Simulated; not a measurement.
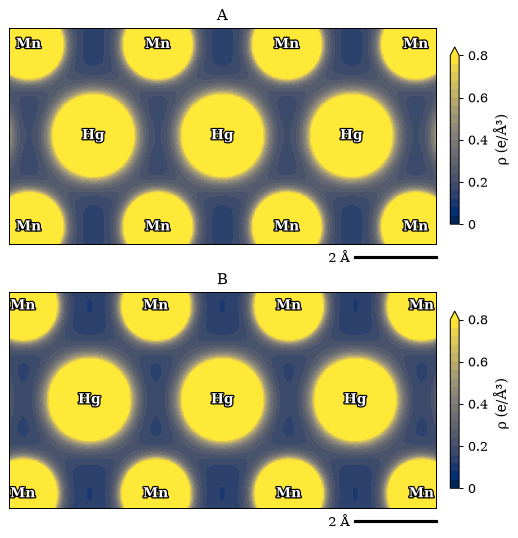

MnHg. The valence pseudo-density of two cells that differ in size, on the (011̄) plane of each (indices in the axes of the calculation cell), at one length scale and on one colour scale; one has 16.5 and the other 18.0 Å³ an atom.

Space group Pm-3m; spin-polarised.

Theory: DFT PBEsol, scalar-relativistic, plane waves, PAW.

In a PAW calculation such maps are meaningful between the atoms, not at the nuclei.

### Which panel shows the smaller cell, and what does the compression change?

Panel A is the smaller cell, by 8 % in volume. From the larger cell to the smaller, the shortest Mn–Hg contact goes from 2.86 to 2.78 Å, and the density at its midpoint from 0.25 to 0.28 e/Å³; the pressure goes from −4.1 to 3.5 GPa; the largest moment (Mn) goes from 3.9 to 3.6 μB.

Timing: of two timed runs behind this (PBEsol single point; inputs of 2 atoms), the shorter took 9 s of wall time and the longer 9.2 s, on one thread of Arm Neoverse V2. The hosts were shared with other jobs. The program was a development build.
